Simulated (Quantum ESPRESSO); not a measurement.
Co: relaxation of cell and atoms (part 3 of 3)

Co (P6₃/mmc, 2 atoms in the cell); Kohn-Sham DFT of a periodic cell, PBE with D3, PseudoDojo 0.4.1 SR PBE standard, spin-polarised (Quantum ESPRESSO 7.5); cutoff 1306.15 eV, 12×12×7 k-mesh, fermi-dirac of 0.05 eV, collinear spins. The structure derives from a Materials Project entry.

Geometry of the input (Å; fractional positions):
```
2.4720  0.0000  0.0000
-1.2360  2.1408  0.0000
0.0000  0.0000  4.0211
Co 0.6667  0.3333  0.7500
Co 0.3333  0.6667  0.2500
```

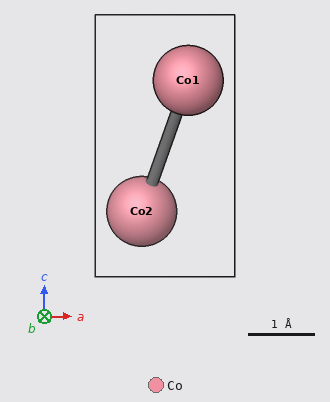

Fig. 1: The structure (ball-and-stick view of the cell of the calculation, along the b axis; atoms are numbered from 1 in the order of the input).

Log, continued:
```
     bravais-lattice index     =            0
     lattice parameter (alat)  =       4.6714  a.u.
     unit-cell volume          =     143.7314 (a.u.)^3
     number of atoms/cell      =            2
     number of atomic types    =            1
     number of electrons       =        34.00
     number of Kohn-Sham states=           28
     kinetic-energy cutoff     =      96.0000  Ry
     charge density cutoff     =     384.0000  Ry
     scf convergence threshold =      4.0E-12
     mixing beta               =       0.3000
     number of iterations used =            8  plain     mixing
     press convergence thresh. =      3.0E-01
     Exchange-correlation= PBE
                           (   1   4   3   4   0   0   0)

     celldm(1)=   4.671403  celldm(2)=   0.000000  celldm(3)=   0.000000
     celldm(4)=   0.000000  celldm(5)=   0.000000  celldm(6)=   0.000000

     crystal axes: (cart. coord. in units of alat)
               a(1) = (   1.002767   0.000000  -0.000000 )
               a(2) = (  -0.501383   0.868422   0.000000 )
               a(3) = (  -0.000000   0.000000   1.619120 )

     reciprocal axes: (cart. coord. in units 2 pi/alat)
               b(1) = (  0.997241  0.575757 -0.000000 )
               b(2) = ( -0.000000  1.151514 -0.000000 )
               b(3) = (  0.000000 -0.000000  0.617620 )

     PseudoPot. # 1 for Co read from file:
     Co.upf
     Pseudo is Norm-conserving + core correction, Zval = 17.0
     Generated using ONCVPSP code by D. R. Hamann
     Using radial grid of 1388 points,  6 beta functions with:
                l(1) =   0
                l(2) =   0
                l(3) =   1
                l(4) =   1
                l(5) =   2
                l(6) =   2

     atomic species   valence    mass     pseudopotential
     Co               17.00    58.93320     Co( 1.00)

     Starting magnetic structure
     atomic species   magnetization
     Co              0.109

     24 Sym. Ops., with inversion, found (12 have fractional translation)

   Cartesian axes

     site n.     atom                  positions (alat units)
         1        Co     tau(   1) = (   0.5013835   0.2894739   1.2143398  )
         2        Co     tau(   2) = (  -0.0000000   0.5789478   0.4047799  )

     --------------------------------------------
     DFT-D3 Dispersion Correction (3-body terms):
     --------------------------------------------
       Reference C6 values for interpolation:

         atom   Coordination number   C6
         Co         0.000          1065.56
         Co         1.715           373.09
         Co         2.926           296.13
         Co         7.779           236.57

       Values used:

         atom   Coordination number  R0_AB[au]  C6      C8
         Co         9.603            3.243    236.57  20800.86
         Co         9.603            3.243    236.57  20800.86

         Molecular C6 ( Ry / a.u.^6 ) =       946.29

     number of k points=    76  Fermi-Dirac smearing, width (Ry)=  0.0037
                       cart. coord. in units 2pi/alat
        k(    1) = (   0.0000000   0.0000000   0.0000000), wk =   0.0009921
        k(    2) = (   0.0000000  -0.0000000   0.0882314), wk =   0.0019841
        k(    3) = (   0.0000000  -0.0000000   0.1764627), wk =   0.0019841
        k(    4) = (   0.0000000  -0.0000000   0.2646941), wk =   0.0019841
        k(    5) = (  -0.0000000   0.0959595  -0.0000000), wk =   0.0059524
        k(    6) = (  -0.0000000   0.0959595   0.0882314), wk =   0.0119048
        k(    7) = (  -0.0000000   0.0959595   0.1764627), wk =   0.0119048
        k(    8) = (  -0.0000000   0.0959595   0.2646941), wk =   0.0119048
        k(    9) = (  -0.0000000   0.1919191  -0.0000000), wk =   0.0059524
        k(   10) = (  -0.0000000   0.1919191   0.0882314), wk =   0.0119048
        k(   11) = (  -0.0000000   0.1919191   0.1764627), wk =   0.0119048
        k(   12) = (  -0.0000000   0.1919191   0.2646941), wk =   0.0119048
        k(   13) = (  -0.0000000   0.2878786  -0.0000000), wk =   0.0059524
        k(   14) = (  -0.0000000   0.2878786   0.0882314), wk =   0.0119048
        k(   15) = (  -0.0000000   0.2878786   0.1764627), wk =   0.0119048
        k(   16) = (  -0.0000000   0.2878786   0.2646941), wk =   0.0119048
        k(   17) = (  -0.0000000   0.3838381  -0.0000000), wk =   0.0059524
        k(   18) = (  -0.0000000   0.3838381   0.0882314), wk =   0.0119048
        k(   19) = (  -0.0000000   0.3838381   0.1764627), wk =   0.0119048
        k(   20) = (  -0.0000000   0.3838381   0.2646941), wk =   0.0119048
        k(   21) = (  -0.0000000   0.4797976  -0.0000000), wk =   0.0059524
        k(   22) = (  -0.0000000   0.4797976   0.0882314), wk =   0.0119048
        k(   23) = (  -0.0000000   0.4797976   0.1764627), wk =   0.0119048
        k(   24) = (  -0.0000000   0.4797976   0.2646941), wk =   0.0119048
        k(   25) = (   0.0000000  -0.5757572   0.0000000), wk =   0.0029762
        k(   26) = (   0.0000000  -0.5757572   0.0882314), wk =   0.0059524
        k(   27) = (   0.0000000  -0.5757572   0.1764627), wk =   0.0059524
        k(   28) = (   0.0000000  -0.5757572   0.2646941), wk =   0.0059524
        k(   29) = (   0.0831034   0.1439393  -0.0000000), wk =   0.0059524
        k(   30) = (   0.0831034   0.1439393   0.0882314), wk =   0.0119048
        k(   31) = (   0.0831034   0.1439393   0.1764627), wk =   0.0119048
        k(   32) = (   0.0831034   0.1439393   0.2646941), wk =   0.0119048
        k(   33) = (   0.0831034   0.2398988  -0.0000000), wk =   0.0119048
        k(   34) = (   0.0831034   0.2398988   0.0882314), wk =   0.0238095
        k(   35) = (   0.0831034   0.2398988   0.1764627), wk =   0.0238095
        k(   36) = (   0.0831034   0.2398988   0.2646941), wk =   0.0238095
        k(   37) = (   0.0831034   0.3358583  -0.0000000), wk =   0.0119048
        k(   38) = (   0.0831034   0.3358583   0.0882314), wk =   0.0238095
        k(   39) = (   0.0831034   0.3358583   0.1764627), wk =   0.0238095
        k(   40) = (   0.0831034   0.3358583   0.2646941), wk =   0.0238095
        k(   41) = (   0.0831034   0.4318179  -0.0000000), wk =   0.0119048
        k(   42) = (   0.0831034   0.4318179   0.0882314), wk =   0.0238095
        k(   43) = (   0.0831034   0.4318179   0.1764627), wk =   0.0238095
        k(   44) = (   0.0831034   0.4318179   0.2646941), wk =   0.0238095
        k(   45) = (   0.0831034   0.5277774  -0.0000000), wk =   0.0119048
        k(   46) = (   0.0831034   0.5277774   0.0882314), wk =   0.0238095
        k(   47) = (   0.0831034   0.5277774   0.1764627), wk =   0.0238095
        k(   48) = (   0.0831034   0.5277774   0.2646941), wk =   0.0238095
        k(   49) = (   0.1662068   0.2878786  -0.0000000), wk =   0.0059524
        k(   50) = (   0.1662068   0.2878786   0.0882314), wk =   0.0119048
        k(   51) = (   0.1662068   0.2878786   0.1764627), wk =   0.0119048
        k(   52) = (   0.1662068   0.2878786   0.2646941), wk =   0.0119048
        k(   53) = (   0.1662068   0.3838381  -0.0000000), wk =   0.0119048
        k(   54) = (   0.1662068   0.3838381   0.0882314), wk =   0.0238095
        k(   55) = (   0.1662068   0.3838381   0.1764627), wk =   0.0238095
        k(   56) = (   0.1662068   0.3838381   0.2646941), wk =   0.0238095
        k(   57) = (   0.1662068   0.4797976  -0.0000000), wk =   0.0119048
        k(   58) = (   0.1662068   0.4797976   0.0882314), wk =   0.0238095
        k(   59) = (   0.1662068   0.4797976   0.1764627), wk =   0.0238095
        k(   60) = (   0.1662068   0.4797976   0.2646941), wk =   0.0238095
        k(   61) = (   0.1662068   0.5757572  -0.0000000), wk =   0.0059524
        k(   62) = (   0.1662068   0.5757572   0.0882314), wk =   0.0119048
        k(   63) = (   0.1662068   0.5757572   0.1764627), wk =   0.0119048
        k(   64) = (   0.1662068   0.5757572   0.2646941), wk =   0.0119048
        k(   65) = (   0.2493102   0.4318179  -0.0000000), wk =   0.0059524
        k(   66) = (   0.2493102   0.4318179   0.0882314), wk =   0.0119048
        k(   67) = (   0.2493102   0.4318179   0.1764627), wk =   0.0119048
        k(   68) = (   0.2493102   0.4318179   0.2646941), wk =   0.0119048
        k(   69) = (   0.2493102   0.5277774  -0.0000000), wk =   0.0119048
        k(   70) = (   0.2493102   0.5277774   0.0882314), wk =   0.0238095
        k(   71) = (   0.2493102   0.5277774   0.1764627), wk =   0.0238095
        k(   72) = (   0.2493102   0.5277774   0.2646941), wk =   0.0238095
        k(   73) = (   0.3324135   0.5757572  -0.0000000), wk =   0.0019841
        k(   74) = (   0.3324135   0.5757572   0.0882314), wk =   0.0039683
        k(   75) = (   0.3324135   0.5757572   0.1764627), wk =   0.0039683
        k(   76) = (   0.3324135   0.5757572   0.2646941), wk =   0.0039683

     Dense  grid:    18305 G-vectors     FFT dimensions: (  30,  30,  48)

     Generating pointlists ...

     Initial potential from superposition of free atoms

     starting charge      33.9994, renormalised to      34.0000
     Starting wfcs are   20 randomized atomic wfcs +    8 random wfcs

     Self-consistent Calculation

     iteration #  1     ecut=    96.00 Ry     beta= 0.30
     Davidson diagonalization with overlap
     ethr =  1.00E-06,  avg # of iterations = 10.4

     total energy              =    -612.18099339 Ry
     estimated scf accuracy    <       0.03154469 Ry

     total magnetization       =     3.17 Bohr mag/cell
     absolute magnetization    =     3.24 Bohr mag/cell

     iteration #  2     ecut=    96.00 Ry     beta= 0.30
     Davidson diagonalization with overlap
     ethr =  9.28E-05,  avg # of iterations =  1.0

     total energy              =    -612.18750167 Ry
     estimated scf accuracy    <       0.01025165 Ry

     total magnetization       =     3.17 Bohr mag/cell
     absolute magnetization    =     3.29 Bohr mag/cell

     iteration #  3     ecut=    96.00 Ry     beta= 0.30
     Davidson diagonalization with overlap
     ethr =  3.02E-05,  avg # of iterations =  1.0

     total energy              =    -612.19113373 Ry
     estimated scf accuracy    <       0.00414005 Ry

     total magnetization       =     3.18 Bohr mag/cell
     absolute magnetization    =     3.35 Bohr mag/cell

     iteration #  4     ecut=    96.00 Ry     beta= 0.30
     Davidson diagonalization with overlap
     ethr =  1.22E-05,  avg # of iterations =  1.4

     total energy              =    -612.19223595 Ry
     estimated scf accuracy    <       0.00025764 Ry

     total magnetization       =     3.20 Bohr mag/cell
     absolute magnetization    =     3.48 Bohr mag/cell

     iteration #  5     ecut=    96.00 Ry     beta= 0.30
     Davidson diagonalization with overlap
     ethr =  7.58E-07,  avg # of iterations =  2.0

     total energy              =    -612.19238705 Ry
     estimated scf accuracy    <       0.00007163 Ry

     total magnetization       =     3.23 Bohr mag/cell
     absolute magnetization    =     3.55 Bohr mag/cell

     iteration #  6     ecut=    96.00 Ry     beta= 0.30
     Davidson diagonalization with overlap
     ethr =  2.11E-07,  avg # of iterations =  2.0

     total energy              =    -612.19246977 Ry
     estimated scf accuracy    <       0.00000810 Ry

     total magnetization       =     3.25 Bohr mag/cell
     absolute magnetization    =     3.60 Bohr mag/cell

     iteration #  7     ecut=    96.00 Ry     beta= 0.30
     Davidson diagonalization with overlap
     ethr =  2.38E-08,  avg # of iterations =  1.8

     total energy              =    -612.19247121 Ry
     estimated scf accuracy    <       0.00000032 Ry

     total magnetization       =     3.25 Bohr mag/cell
     absolute magnetization    =     3.60 Bohr mag/cell

     iteration #  8     ecut=    96.00 Ry     beta= 0.30
     Davidson diagonalization with overlap
     ethr =  9.46E-10,  avg # of iterations =  2.0

     total energy              =    -612.19247168 Ry
     estimated scf accuracy    <       0.00000007 Ry

     total magnetization       =     3.25 Bohr mag/cell
     absolute magnetization    =     3.60 Bohr mag/cell

     iteration #  9     ecut=    96.00 Ry     beta= 0.30
     Davidson diagonalization with overlap
     ethr =  1.97E-10,  avg # of iterations =  2.0

     total energy              =    -612.19247185 Ry
     estimated scf accuracy    <       0.00000002 Ry

     total magnetization       =     3.25 Bohr mag/cell
     absolute magnetization    =     3.60 Bohr mag/cell

     iteration # 10     ecut=    96.00 Ry     beta= 0.30
     Davidson diagonalization with overlap
     ethr =  4.96E-11,  avg # of iterations =  1.9

     total energy              =    -612.19247185 Ry
     estimated scf accuracy    <          2.2E-09 Ry

     total magnetization       =     3.25 Bohr mag/cell
     absolute magnetization    =     3.60 Bohr mag/cell

     iteration # 11     ecut=    96.00 Ry     beta= 0.30
     Davidson diagonalization with overlap
     ethr =  6.39E-12,  avg # of iterations =  1.1

     total energy              =    -612.19247185 Ry
     estimated scf accuracy    <          1.1E-10 Ry

     total magnetization       =     3.25 Bohr mag/cell
     absolute magnetization    =     3.60 Bohr mag/cell

     iteration # 12     ecut=    96.00 Ry     beta= 0.30
     Davidson diagonalization with overlap
     ethr =  3.35E-13,  avg # of iterations =  1.5

     total energy              =    -612.19247185 Ry
     estimated scf accuracy    <          4.2E-12 Ry

     total magnetization       =     3.25 Bohr mag/cell
     absolute magnetization    =     3.60 Bohr mag/cell

     iteration # 13     ecut=    96.00 Ry     beta= 0.30
     Davidson diagonalization with overlap
     ethr =  1.00E-13,  avg # of iterations =  1.0

     Magnetic moment per site  (integrated on atomic sphere of radius R)
     atom   1 (R=0.411)  charge= 15.5873  magn=  1.7046
     atom   2 (R=0.411)  charge= 15.5873  magn=  1.7046

     End of self-consistent calculation

     Number of k-points >= 100: set verbosity='high' to print the bands.

     the Fermi energy is    19.6303 ev

!    total energy              =    -612.19247185 Ry
     estimated scf accuracy    <          4.7E-13 Ry
     smearing contrib. (-TS)   =      -0.00110710 Ry
     internal energy E=F+TS    =    -612.19136475 Ry

     The total energy is F=E-TS. E is the sum of the following terms:
     one-electron contribution =    -247.35461638 Ry
     hartree contribution      =     148.90627506 Ry
     xc contribution           =    -112.18495007 Ry
     ewald contribution        =    -401.51317707 Ry
     DFT-D3 Dispersion         =      -0.04489630 Ry

     total magnetization       =     3.25 Bohr mag/cell
     absolute magnetization    =     3.60 Bohr mag/cell

     convergence has been achieved in  13 iterations

     Forces acting on atoms (cartesian axes, Ry/au):

     atom    1 type  1   force =    -0.00000000   -0.00000000    0.00000000
     atom    2 type  1   force =     0.00000000    0.00000000   -0.00000000

     Total force =     0.000000     Total SCF correction =     0.000000

     Computing stress (Cartesian axis) and pressure

          total   stress  (Ry/bohr**3)                   (kbar)     P=       -0.00
   0.00000030   0.00000000   0.00000000            0.04        0.00        0.00
   0.00000000   0.00000030   0.00000000            0.00        0.04        0.00
  -0.00000000   0.00000000  -0.00000069           -0.00        0.00       -0.10

=------------------------------------------------------------------------------=
   JOB DONE.
=------------------------------------------------------------------------------=
```

Summary:

| quantity | value |
| --- | --- |
| outcome | converged |
| space group (tolerance 0.01 Å) | P6₃/mmc (194) |
| electrons treated | 34 |
| free energy | −8329.3029 eV |
| Fermi energy | 19.630 eV |
| gap on the k-point mesh | none (metallic) |
| net moment of the cell | 3.25 μB |
| integrated absolute moment | 3.60 μB |
| pressure | 0.00 GPa |
| final volume | 21.30 Å³ |
| largest force (length of the vector) at the end | under 0.001 eV/Å |
| final cell | a = 2.479 Å, b = 2.479 Å, c = 4.002 Å, α = 90.00°, β = 90.00°, γ = 120.00° |
| hardware | 1 thread of Arm Neoverse V2, 24 GiB of memory available, shared host |
| wall time | 7.5 min |
| peak memory | 0.21 GiB |
